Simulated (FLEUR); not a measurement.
**Energy of Pd along an even scaling of the cell**

System: Pd (P6₃/mmc, 2 atoms in the cell).
Method: Kohn-Sham DFT of a periodic cell, PBEsol, all-electron, no spin polarisation (FLEUR MaX-R8.1 (later development tree)).

The 7 runs differ only in the geometry, by an even scaling of the cell at fixed fractional positions. The structure derives from a Materials Project entry.

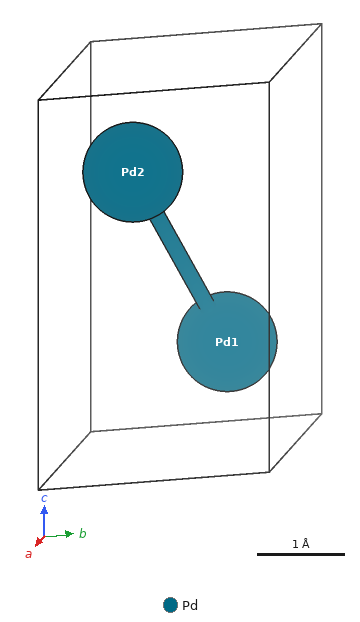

Figure 1. The structure of run 4 (ball-and-stick view of the cell of the calculation, seen slightly off an axis; atoms are numbered from 1 in the order of the input). An atom can appear more than once, as a periodic image.

**Input of run 4**
```
<?xml version="1.0" encoding="UTF-8" standalone="no"?>
<fleurInput fleurInputVersion="0.39">
   <comment>
      Pd                                                                                                  
   </comment>
   <calculationSetup>
      <cutoffs Kmax="4.15" Gmax="12.9" GmaxXC="12.9" numbands="0"/>
      <scfLoop itmax="60" minDistance="0.00001" maxIterBroyd="15" imix="Anderson" alpha="0.05" precondParam="0.0" spinf="2.0" sdNocoIR="T"/>
      <coreElectrons ctail="T" frcor="F" kcrel="0" coretail_lmax="0"/>
      <xcFunctional name="PBEs" relativisticCorrections="F"/>
      <magnetism jspins="1"/>
      <soc l_soc="F" theta="0.0" phi="0.0" spav="F"/>
      <expertModes spex="0" secvar="F"/>
      <geometryOptimization l_f="T" forcealpha="1.0" forcemix="BFGS" epsdisp="0.0005" epsforce="0.0002"/>
      <ldaU l_linMix="F" mixParam="0.05" spinf="1.0"/>
   </calculationSetup>
   <cell>
      <bzIntegration valenceElectrons="36.0" mode="hist" fermiSmearingEnergy="0.00183747">
         <kPointListSelection listName="default-1"/>
         <!-- k-points included here -->
         <xi:include xmlns:xi="http://www.w3.org/2001/XInclude" href="kpts.xml"> </xi:include>
      </bzIntegration>
      <!-- symmetry operations included here -->
      <xi:include xmlns:xi="http://www.w3.org/2001/XInclude" href="sym.xml"> </xi:include>
      <bulkLattice scale="1.0">
         <bravaisMatrix>
            <row-1>    5.2603645591841151     0.0000000000000000     0.0000000000000000</row-1>
            <row-2>   -2.6301822795920575     4.5556093414404790     0.0000000000000000</row-2>
            <row-3>    0.0000000000000000     0.0000000000000000     8.7473400300780675</row-3>
         </bravaisMatrix>
      </bulkLattice>
   </cell>
   <atomSpecies>
      <species name="Palladium (Pd)" element="Pd" atomicNumber="46">
         <mtSphere radius="2.36" gridPoints="807" logIncrement="0.016"/>
         <atomicCutoffs lmax="10" lnonsphr="10"/>
         <electronConfig flipSpins="F">
            <coreConfig>(1s1/2) (2s1/2) (2p1/2) (2p3/2) (3s1/2) (3p1/2) (3p3/2) (3d3/2) (3d5/2)</coreConfig>
            <valenceConfig>(4s1/2) (4p1/2) (4p3/2) (5s1/2) (4d3/2) (4d5/2)</valenceConfig>
            <stateOccupation state="(5s1/2)" spinUp="0.500000" spinDown="0.500000"/>
            <stateOccupation state="(4d3/2)" spinUp="1.800000" spinDown="1.800000"/>
            <stateOccupation state="(4d5/2)" spinUp="2.700000" spinDown="2.700000"/>
         </electronConfig>
         <energyParameters s="5" p="5" d="4" f="4"/>
         <lo type="SCLO" l="0" n="4" eDeriv="0"/>
         <lo type="SCLO" l="1" n="4" eDeriv="0"/>
         <lo type="SCLO" l="1" n="4" eDeriv="1"/>
         <lo type="SCLO" l="2" n="4" eDeriv="2"/>
         <lo type="SCLO" l="3" n="4" eDeriv="2"/>
      </species>
   </atomSpecies>
   <atomGroups>
      <atomGroup species="Palladium (Pd)">
         <relPos label="                   1">1.000/3.000 -1.000/3.000 1.000/4.000</relPos>
         <relPos label="                   2">-1.000/3.000 1.000/3.000 -1.000/4.000</relPos>
         <force calculate="T" relaxXYZ="TTT"/>
      </atomGroup>
   </atomGroups>
   <output dos="F" band="F" slice="F">
      <checks vchk="F" cdinf="F"/>
      <bandDOS minEnergy="-.5*Htr" maxEnergy="0.5*Htr" sigma="0.015" storeEVData="T"/>
      <vacuumDOS vacdos="F" integ="F" star="F" nstars="0" locx1="0.0" locy1="0.0" locx2="0.0" locy2="0.0" nstm="0" tworkf="0.0"/>
      <unfoldingBand unfoldBand="F" supercellX="1" supercellY="1" supercellZ="1"/>
      <plotting iplot="0" polar="F">
         <plot TwoD="T" vec1="  1.0  0.0  0.0" vec2="  0.0  1.0  0.0" vec3="  0.0  0.0  1.0" zero="  0.0  0.0  0.0" file="plot"/>
      </plotting>
      <chargeDensitySlicing numkpt="0" minEigenval="0.0" maxEigenval="0.0" nnne="0" pallst="F"/>
      <specialOutput eonly="F"/>
      <moessbauerParams electricFieldGradient="T" isomerShift="T" coreHyperfine="T" valenceHyperfine="T"/>
      <magneticCircularDichroism mcd="F" energyLo="-10.0" energyUp="0.0"/>
   </output>
  <!-- We include the file relax.xml here to enable relaxations (see documentation) -->
  <xi:include xmlns:xi="http://www.w3.org/2001/XInclude" href="relax.xml"> <xi:fallback/> </xi:include>
</fleurInput>
```

Command:
```bash
inpgen -f crystal.txt -profile fastHighL; fleur_MPI
```

Run 5 has the same physical settings and fractional positions; its lattice vectors (Å) are:
```
   2.802100    0.000000    0.000000
  -1.401050    2.426690    0.000000
   0.000000    0.000000    4.659549
```

**Results, with one run withheld**

| run | volume per atom (Å³) | free energy per atom, from the lowest run given (meV) |
| --- | --- | --- |
| 1 | 14.600 | 0.00 |
| 2 | 14.910 | 3.66 |
| 3 | 15.221 | 14.60 |
| 4 | 15.531 | 31.88 |
| 5 | 15.842 | ? |
| 6 | 16.153 | 82.42 |
| 7 | 16.463 | 114.22 |

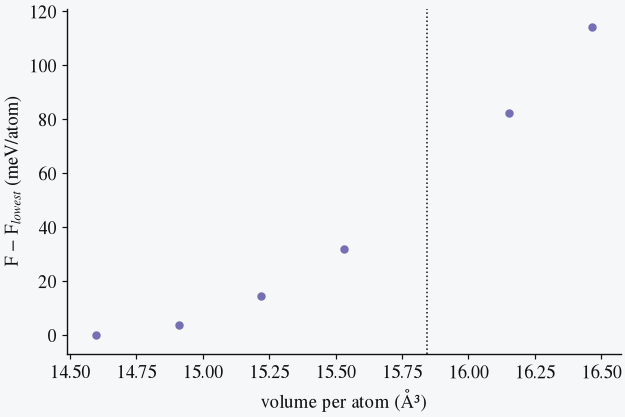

Figure 2. Free energy per atom of the runs given; the dotted line marks run 5.

What should run 5 give?

A cubic polynomial in V^(−2/3) (the Birch–Murnaghan form), fitted to the 6 runs given, misses them by at most 0.01 meV per atom. With x = V^(−2/3) − 0.16116 Å⁻², it reads F = 27.195 − 8724.5 x + 6.8102e+05 x² + 2.9962e+06 x³ (meV per atom). At run 5 it gives 54.73 meV per atom, and the run itself gives 54.74. The fit has its minimum at 14.612 Å³ per atom, where V d²F/dV² gives 201 GPa. Cell shape and fractional positions are held, so this is the stiffness under even scaling; the relaxed bulk modulus wasn't computed.

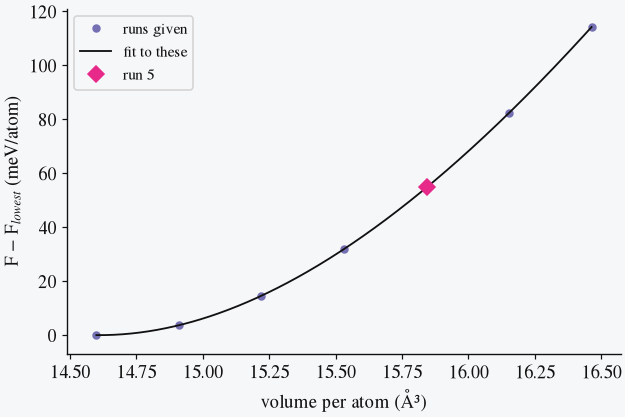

Figure 3. The fit and the withheld run.

**Output (run 5)**
```
Welcome to FLEUR        (www.flapw.de)
      MaX-Release 8.1          (www.max-centre.eu)

 ========== k-point set info ==========
 Selected k-point list: default-1
 k-point list type: mesh
 11 x 11 x 6
 Number of k points: 64

 ------------Calculation Setup---------------------------
 Number of MPI-tasks      :            1
 Number of PE/node        :            1
 Number of OMP-threads    :            1
 Most efficient MPI parallelization for:
           1           2           4           8          16          32          64
 Additional eigenvalue parallelization possible
 Number of basis functions:          346
 Approximate size of matrices (H+S) per k-point:         0.002 GB
 --------------------------------------------------------

 Iteration:     1   Distance:      13.27582061 me/bohr^3

 Iteration:     2   Distance:      11.30612167 me/bohr^3

 Iteration:     3   Distance:       3.84500819 me/bohr^3

 Iteration:     4   Distance:       0.87693840 me/bohr^3

 Iteration:     5   Distance:       0.68752468 me/bohr^3

 Iteration:     6   Distance:       0.16093104 me/bohr^3

 Iteration:     7   Distance:       0.09185205 me/bohr^3

 Iteration:     8   Distance:       0.05234885 me/bohr^3

 Iteration:     9   Distance:       0.00467841 me/bohr^3

 Iteration:    10   Distance:       0.00208998 me/bohr^3

 Iteration:    11   Distance:       0.00009904 me/bohr^3

 Iteration:    12   Distance:       0.00026842 me/bohr^3

 Iteration:    13   Distance:       0.00000783 me/bohr^3

 ********************************************************************
 Run finished successfully
 Stop message:
   all done
 ********************************************************************
```

Wall time of the runs with 2 atoms in the input: PBEsol equation of state (6 runs), 27 to 32 s each; PBEsol single point, 51 s. They ran on one thread of Arm Neoverse V2. Each time covers all that its run computed. The hosts were shared, so the times are rough.
